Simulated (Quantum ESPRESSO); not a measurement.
# TiO2: band-structure run (part 3 of 3)

The same run, continued: TiO2 (6 atoms in the cell); Kohn-Sham DFT of a periodic cell, PBEsol, GBRV 1.5 PBEsol, no spin polarisation (Quantum ESPRESSO 7.5); cutoff 612.26 eV, 6×6×9 k-mesh, fermi-dirac of 0.05 eV. The structure derives from a Materials Project entry.

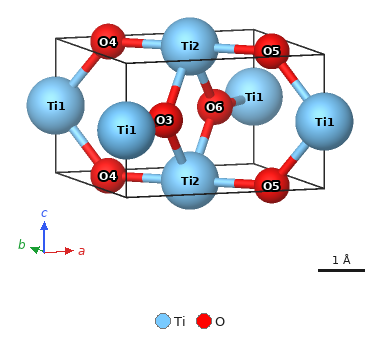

Fig. 1: The structure (ball-and-stick view of the cell of the calculation, seen slightly off an axis; atoms are numbered from 1 in the order of the input).

## The program's output, continued
```
   -47.6437 -47.6437 -24.0999 -24.0999 -23.9116 -23.9116 -23.8623 -23.8623
    -8.4456  -8.4456  -7.3213  -7.3213   3.3882   3.3882   5.0812   5.0812
     6.0839   6.0839   6.7645   6.7645   7.6635   7.6635   7.8939   7.8939
    10.8497  10.8497  11.4803  11.4803  12.8124  12.8124  14.8084  14.8084
    15.6013

          k =-0.4602-0.4602 0.1590 (  2156 PWs)   bands (ev):

   -47.6388 -47.6388 -24.0854 -24.0854 -23.9179 -23.9179 -23.9096 -23.9096
    -8.3399  -8.3399  -7.3768  -7.3768   3.5341   3.5341   4.7303   4.7303
     6.5736   6.5736   6.8512   6.8512   7.2401   7.2401   7.7250   7.7250
    11.0881  11.0881  11.5634  11.5634  12.6867  12.6867  14.8851  14.8851
    15.4189

          k =-0.4602-0.4602 0.3179 (  2148 PWs)   bands (ev):

   -47.6264 -47.6264 -24.0564 -24.0564 -24.0469 -24.0469 -23.9059 -23.9059
    -8.0692  -8.0692  -7.5178  -7.5178   3.9064   3.9064   4.3455   4.3455
     6.3818   6.3818   7.0889   7.0889   7.0952   7.0952   7.5062   7.5062
    11.5306  11.5306  11.7707  11.7707  12.3490  12.3490  15.0018  15.0018
    15.1105

          k =-0.4602-0.4602 0.4769 (  2168 PWs)   bands (ev):

   -47.6123 -47.6123 -24.2099 -24.2099 -23.9979 -23.9979 -23.9065 -23.9065
    -7.7548  -7.7548  -7.6784  -7.6784   4.1869   4.1869   4.2824   4.2824
     5.6624   5.6624   6.6593   6.6593   7.4014   7.4014   7.9864   7.9864
    11.9206  11.9206  11.9208  11.9208  11.9980  11.9980  14.9775  14.9903
    15.0087

          k =-0.4602-0.4602 0.6358 (  2148 PWs)   bands (ev):

   -47.6031 -47.6031 -24.3080 -24.3080 -23.9550 -23.9550 -23.9176 -23.9176
    -7.7833  -7.7833  -7.5447  -7.5447   4.1837   4.1837   4.3638   4.3638
     5.4366   5.4366   6.2861   6.2861   7.6412   7.6412   8.2691   8.2691
    11.6043  11.6043  12.1431  12.1431  12.1538  12.1538  14.9436  14.9436
    15.0026

     the Fermi energy is     9.8646 ev

!    total energy              =    -367.98711258 Ry
     estimated scf accuracy    <          7.3E-11 Ry
     smearing contrib. (-TS)   =      -0.00000000 Ry
     internal energy E=F+TS    =    -367.98711258 Ry

     The total energy is F=E-TS. E is the sum of the following terms:
     one-electron contribution =    -125.13096447 Ry
     hartree contribution      =      85.71667139 Ry
     xc contribution           =     -64.48519228 Ry
     ewald contribution        =    -264.08762723 Ry

     convergence has been achieved in  11 iterations

     negative rho (up, down):  1.649E-03 0.000E+00

     Forces acting on atoms (cartesian axes, Ry/au):

     atom    1 type  1   force =     0.00000000    0.00000000    0.00000000
     atom    2 type  1   force =     0.00000000    0.00000000    0.00000000
     atom    3 type  2   force =     0.00166416    0.00166416   -0.00000000
     atom    4 type  2   force =    -0.00166416    0.00166416    0.00000000
     atom    5 type  2   force =     0.00166416   -0.00166416    0.00000000
     atom    6 type  2   force =    -0.00166416   -0.00166416    0.00000000

     Total force =     0.004707     Total SCF correction =     0.000004

     Computing stress (Cartesian axis) and pressure

     negative rho (up, down):  1.649E-03 0.000E+00
          total   stress  (Ry/bohr**3)                   (kbar)     P=      -25.02
  -0.00012598   0.00000000   0.00000000          -18.53        0.00        0.00
   0.00000000  -0.00012598   0.00000000            0.00      -18.53        0.00
   0.00000000   0.00000000  -0.00025834            0.00        0.00      -38.00

=------------------------------------------------------------------------------=
   JOB DONE.
=------------------------------------------------------------------------------=
```

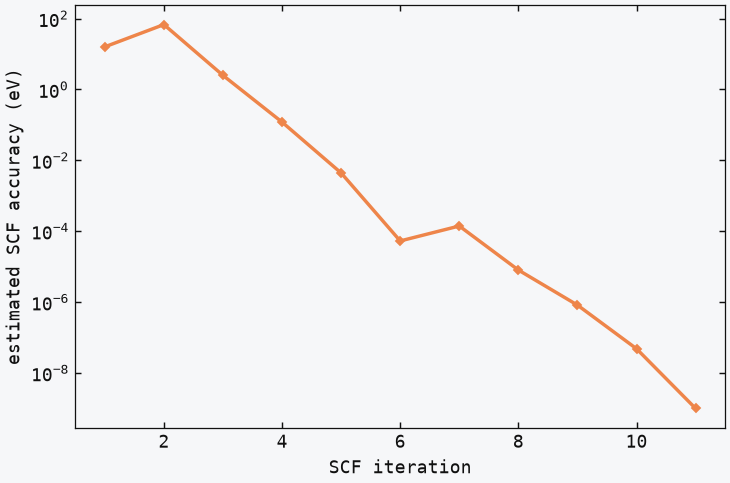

Fig. 2: Convergence of the self-consistent field: estimated SCF accuracy against the iteration. The field takes 11 iterations in all.

This output came from the following input.

## Input file
```
&CONTROL
  calculation = 'scf'
  prefix = 'pwscf'
  outdir = './tmp'
  pseudo_dir = './pseudo'
  tprnfor = .true.
  tstress = .true.
  disk_io = 'low'
/
&SYSTEM
  ibrav = 0
  celldm(1) = 8
  nat = 6
  ntyp = 2
  ecutwfc = 45
  ecutrho = 360
  nbnd = 33
  occupations = 'smearing'
  smearing = 'fd'
  degauss = 0.00367493
/
&ELECTRONS
  conv_thr = 1.2d-09
  electron_maxstep = 120
  mixing_beta = 0.5
/
ATOMIC_SPECIES
Ti    47.8670 ti_pbesol_v1.4.uspp.F.UPF
O     15.9990 o_pbesol_v1.2.uspp.F.UPF
CELL_PARAMETERS alat
  1.0865540950003   0.0000000000000   0.0000000000000
  0.0000000000000   1.0865540950003   0.0000000000000
  0.0000000000000   0.0000000000000   0.6990128965849
ATOMIC_POSITIONS crystal
Ti     0.0000000000    0.0000000000    0.5000000000
Ti     0.5000000000    0.5000000000    0.0000000000
O      0.3043213200    0.3043213200    0.5000000000
O      0.1956786800    0.8043213200    0.0000000000
O      0.8043213200    0.1956786800    0.0000000000
O      0.6956786800    0.6956786800    0.5000000000
K_POINTS automatic
6 6 9 0 0 0
```

## File bands_first_try.in
```
&CONTROL
  calculation = 'bands'
  prefix = 'pwscf'
  outdir = './tmp'
  pseudo_dir = './pseudo'
  disk_io = 'low'
  verbosity = 'high'
/
&SYSTEM
  ibrav = 0
  celldm(1) = 8
  nat = 6
  ntyp = 2
  ecutwfc = 45
  ecutrho = 360
  nbnd = 33
  occupations = 'smearing'
  smearing = 'fd'
  degauss = 0.00367493
/
&ELECTRONS
  conv_thr = 1d-08
  electron_maxstep = 120
  mixing_beta = 0.5
  diago_full_acc = .true.
  startingwfc = 'random'
/
ATOMIC_SPECIES
Ti    47.8670 ti_pbesol_v1.4.uspp.F.UPF
O     15.9990 o_pbesol_v1.2.uspp.F.UPF
CELL_PARAMETERS alat
  1.0865540950003   0.0000000000000   0.0000000000000
  0.0000000000000   1.0865540950003   0.0000000000000
  0.0000000000000   0.0000000000000   0.6990128965849
ATOMIC_POSITIONS crystal
Ti     0.0000000000    0.0000000000    0.5000000000
Ti     0.5000000000    0.5000000000    0.0000000000
O      0.3043213200    0.3043213200    0.5000000000
O      0.1956786800    0.8043213200    0.0000000000
O      0.8043213200    0.1956786800    0.0000000000
O      0.6956786800    0.6956786800    0.5000000000
K_POINTS crystal
60
 0.0000000000  0.0000000000  0.0000000000 1
 0.0000000000  0.1250000000  0.0000000000 1
 0.0000000000  0.2500000000  0.0000000000 1
 0.0000000000  0.3750000000  0.0000000000 1
 0.0000000000  0.5000000000  0.0000000000 1
 0.1250000000  0.5000000000  0.0000000000 1
 0.2500000000  0.5000000000  0.0000000000 1
 0.3750000000  0.5000000000  0.0000000000 1
 0.5000000000  0.5000000000  0.0000000000 1
 0.4285714286  0.4285714286  0.0000000000 1
 0.3571428571  0.3571428571  0.0000000000 1
 0.2857142857  0.2857142857  0.0000000000 1
 0.2142857143  0.2142857143  0.0000000000 1
 0.1428571429  0.1428571429  0.0000000000 1
 0.0714285714  0.0714285714  0.0000000000 1
 0.0000000000  0.0000000000  0.0000000000 1
 0.0000000000  0.0000000000  0.0625000000 1
 0.0000000000  0.0000000000  0.1250000000 1
 0.0000000000  0.0000000000  0.1875000000 1
 0.0000000000  0.0000000000  0.2500000000 1
 0.0000000000  0.0000000000  0.3125000000 1
 0.0000000000  0.0000000000  0.3750000000 1
 0.0000000000  0.0000000000  0.4375000000 1
 0.0000000000  0.0000000000  0.5000000000 1
 0.0000000000  0.1000000000  0.5000000000 1
 0.0000000000  0.2000000000  0.5000000000 1
 0.0000000000  0.3000000000  0.5000000000 1
 0.0000000000  0.4000000000  0.5000000000 1
 0.0000000000  0.5000000000  0.5000000000 1
 0.1000000000  0.5000000000  0.5000000000 1
 0.2000000000  0.5000000000  0.5000000000 1
 0.3000000000  0.5000000000  0.5000000000 1
 0.4000000000  0.5000000000  0.5000000000 1
 0.5000000000  0.5000000000  0.5000000000 1
 0.4285714286  0.4285714286  0.5000000000 1
 0.3571428571  0.3571428571  0.5000000000 1
 0.2857142857  0.2857142857  0.5000000000 1
 0.2142857143  0.2142857143  0.5000000000 1
 0.1428571429  0.1428571429  0.5000000000 1
 0.0714285714  0.0714285714  0.5000000000 1
 0.0000000000  0.0000000000  0.5000000000 1
 0.0000000000  0.5000000000  0.0000000000 1
 0.0000000000  0.5000000000  0.0555555556 1
 0.0000000000  0.5000000000  0.1111111111 1
 0.0000000000  0.5000000000  0.1666666667 1
 0.0000000000  0.5000000000  0.2222222222 1
 0.0000000000  0.5000000000  0.2777777778 1
 0.0000000000  0.5000000000  0.3333333333 1
 0.0000000000  0.5000000000  0.3888888889 1
 0.0000000000  0.5000000000  0.4444444444 1
 0.0000000000  0.5000000000  0.5000000000 1
 0.5000000000  0.5000000000  0.0000000000 1
 0.5000000000  0.5000000000  0.0625000000 1
 0.5000000000  0.5000000000  0.1250000000 1
 0.5000000000  0.5000000000  0.1875000000 1
 0.5000000000  0.5000000000  0.2500000000 1
 0.5000000000  0.5000000000  0.3125000000 1
 0.5000000000  0.5000000000  0.3750000000 1
 0.5000000000  0.5000000000  0.4375000000 1
 0.5000000000  0.5000000000  0.5000000000 1
```

## File bands.in
```
&CONTROL
  calculation = 'bands'
  prefix = 'pwscf'
  outdir = './tmp'
  pseudo_dir = './pseudo'
  disk_io = 'low'
  verbosity = 'high'
/
&SYSTEM
  ibrav = 0
  celldm(1) = 8
  nat = 6
  ntyp = 2
  ecutwfc = 45
  ecutrho = 360
  nbnd = 33
  occupations = 'smearing'
  smearing = 'fd'
  degauss = 0.00367493
/
&ELECTRONS
  conv_thr = 1d-08
  electron_maxstep = 120
  mixing_beta = 0.5
  diago_full_acc = .true.
/
ATOMIC_SPECIES
Ti    47.8670 ti_pbesol_v1.4.uspp.F.UPF
O     15.9990 o_pbesol_v1.2.uspp.F.UPF
CELL_PARAMETERS alat
  1.0865540950003   0.0000000000000   0.0000000000000
  0.0000000000000   1.0865540950003   0.0000000000000
  0.0000000000000   0.0000000000000   0.6990128965849
ATOMIC_POSITIONS crystal
Ti     0.0000000000    0.0000000000    0.5000000000
Ti     0.5000000000    0.5000000000    0.0000000000
O      0.3043213200    0.3043213200    0.5000000000
O      0.1956786800    0.8043213200    0.0000000000
O      0.8043213200    0.1956786800    0.0000000000
O      0.6956786800    0.6956786800    0.5000000000
K_POINTS crystal
60
 0.0000000000  0.0000000000  0.0000000000 1
 0.0000000000  0.1250000000  0.0000000000 1
 0.0000000000  0.2500000000  0.0000000000 1
 0.0000000000  0.3750000000  0.0000000000 1
 0.0000000000  0.5000000000  0.0000000000 1
 0.1250000000  0.5000000000  0.0000000000 1
 0.2500000000  0.5000000000  0.0000000000 1
 0.3750000000  0.5000000000  0.0000000000 1
 0.5000000000  0.5000000000  0.0000000000 1
 0.4285714286  0.4285714286  0.0000000000 1
 0.3571428571  0.3571428571  0.0000000000 1
 0.2857142857  0.2857142857  0.0000000000 1
 0.2142857143  0.2142857143  0.0000000000 1
 0.1428571429  0.1428571429  0.0000000000 1
 0.0714285714  0.0714285714  0.0000000000 1
 0.0000000000  0.0000000000  0.0000000000 1
 0.0000000000  0.0000000000  0.0625000000 1
 0.0000000000  0.0000000000  0.1250000000 1
 0.0000000000  0.0000000000  0.1875000000 1
 0.0000000000  0.0000000000  0.2500000000 1
 0.0000000000  0.0000000000  0.3125000000 1
 0.0000000000  0.0000000000  0.3750000000 1
 0.0000000000  0.0000000000  0.4375000000 1
 0.0000000000  0.0000000000  0.5000000000 1
 0.0000000000  0.1000000000  0.5000000000 1
 0.0000000000  0.2000000000  0.5000000000 1
 0.0000000000  0.3000000000  0.5000000000 1
 0.0000000000  0.4000000000  0.5000000000 1
 0.0000000000  0.5000000000  0.5000000000 1
 0.1000000000  0.5000000000  0.5000000000 1
 0.2000000000  0.5000000000  0.5000000000 1
 0.3000000000  0.5000000000  0.5000000000 1
 0.4000000000  0.5000000000  0.5000000000 1
 0.5000000000  0.5000000000  0.5000000000 1
 0.4285714286  0.4285714286  0.5000000000 1
 0.3571428571  0.3571428571  0.5000000000 1
 0.2857142857  0.2857142857  0.5000000000 1
 0.2142857143  0.2142857143  0.5000000000 1
 0.1428571429  0.1428571429  0.5000000000 1
 0.0714285714  0.0714285714  0.5000000000 1
 0.0000000000  0.0000000000  0.5000000000 1
 0.0000000000  0.5000000000  0.0000000000 1
 0.0000000000  0.5000000000  0.0555555556 1
 0.0000000000  0.5000000000  0.1111111111 1
 0.0000000000  0.5000000000  0.1666666667 1
 0.0000000000  0.5000000000  0.2222222222 1
 0.0000000000  0.5000000000  0.2777777778 1
 0.0000000000  0.5000000000  0.3333333333 1
 0.0000000000  0.5000000000  0.3888888889 1
 0.0000000000  0.5000000000  0.4444444444 1
 0.0000000000  0.5000000000  0.5000000000 1
 0.5000000000  0.5000000000  0.0000000000 1
 0.5000000000  0.5000000000  0.0625000000 1
 0.5000000000  0.5000000000  0.1250000000 1
 0.5000000000  0.5000000000  0.1875000000 1
 0.5000000000  0.5000000000  0.2500000000 1
 0.5000000000  0.5000000000  0.3125000000 1
 0.5000000000  0.5000000000  0.3750000000 1
 0.5000000000  0.5000000000  0.4375000000 1
 0.5000000000  0.5000000000  0.5000000000 1
```

Launch command:
```bash
OMP_NUM_THREADS=1 mpirun -n 2 pw.x -nk 2 -in pw.in > pw.out
OMP_NUM_THREADS=1 mpirun -n 2 pw.x -nk 2 -in bands_first_try.in > bands_first_try.out
OMP_NUM_THREADS=1 mpirun -n 2 pw.x -nk 2 -in bands.in > bands.out
```

## Results in brief

```csv
quantity,value
outcome,converged
space group (tolerance 0.01 Å),P4₂/mnm (136)
electrons treated,48
free energy,−5006.7197 eV
Fermi energy of the self-consistent step,9.865 eV
gap on the k-point mesh,1.83 eV
gap on the band path,1.83 eV
pressure,−2.50 GPa
largest force (length of the vector),0.061 eV/Å
hardware,"2 threads of Arm Neoverse V1, 112 GiB of memory available, shared host"
wall time,98 s (CPU time 3.2 min)
peak memory,0.32 GiB
```

Further notes kept with the run: cdiaghg (104): S matrix not positive definite; S matrix not positive definite. Notes on the run: negative rho.
